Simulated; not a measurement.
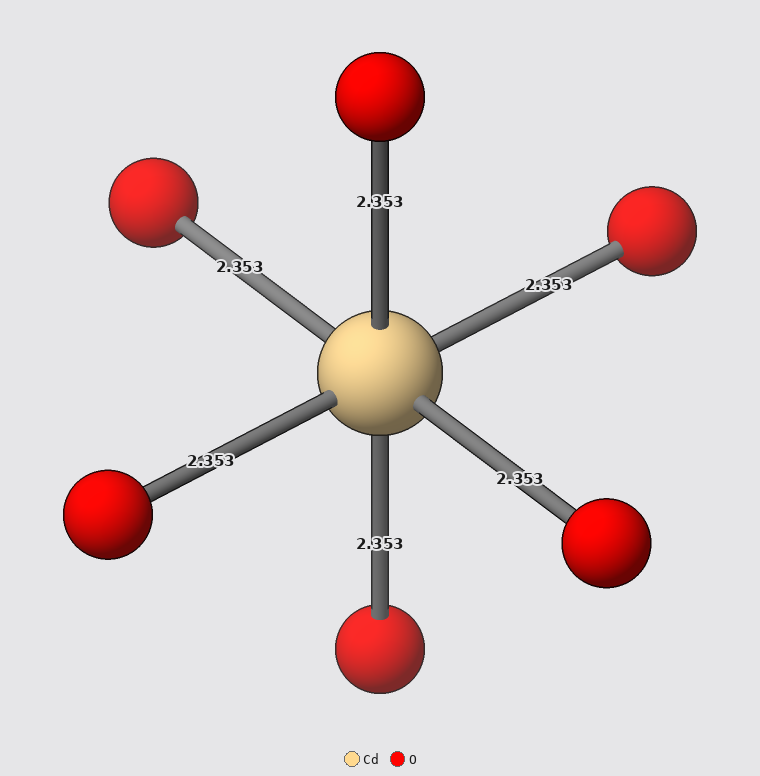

The surroundings of site Cd1 (at 0.000, 0.000, 0.000) in CdO in space group Fm-3m, with bond lengths in Å.

Source of the atomic positions: the end point of a relaxation with the program, DFT, r2SCAN, plane waves, PAW.

```yaml
crystal:
  lattice:
    - [4.70601, 0.00000, 0.00000]
    - [0.00000, 4.70601, 0.00000]
    - [0.00000, 0.00000, 4.70601]
  atoms:
    - { symbol: Cd, position: [0.00000, 0.00000, 0.00000] }
    - { symbol: O, position: [0.50000, 0.00000, 0.00000] }
    - { symbol: Cd, position: [0.00000, 0.50000, 0.50000] }
    - { symbol: O, position: [0.50000, 0.50000, 0.50000] }
    - { symbol: Cd, position: [0.50000, 0.00000, 0.50000] }
    - { symbol: O, position: [0.00000, 0.00000, 0.50000] }
    - { symbol: Cd, position: [0.50000, 0.50000, 0.00000] }
    - { symbol: O, position: [0.00000, 0.50000, 0.00000] }
```

Bond valence s = exp((R0 − d)/b), R0 fitted to published crystal structures with b = 0.37 Å; R0 in Å: Cd2+–O 1.893.

Q: Calculate the bond-valence sum of Cd1 from the bonds drawn.

A: 6 × 0.288 = 1.73 v.u., against a formal valence of 2: underbonded (bonds long for this ion) by 0.27.

Q: And over the whole structure?

A:
```csv
site,"x, y, z",formal valence,bond-valence sum,difference
Cd1,"0.000, 0.000, 0.000",+2,1.75,-0.25
O1,"0.500, 0.000, 0.000",−2,1.75,-0.25
```

These sums include all anions within 5 Å. The global instability index (root mean square of the differences over all atoms) is 0.25 v.u.: above 0.2, which by the usual rule of thumb marks a strained structure, or a parameter that doesn't suit the bond.

The r2SCAN relaxation behind this (2 atoms in its input) needed 4.8 s (wall time) on 2 threads of Arm Neoverse V2. Command: `dft run input.yaml --threads 2 --pin off --max-ram 2211MiB --backend cpu --events-out ev --progress --plain --runs-dir out`. The host was shared with other jobs. The program was a development build.
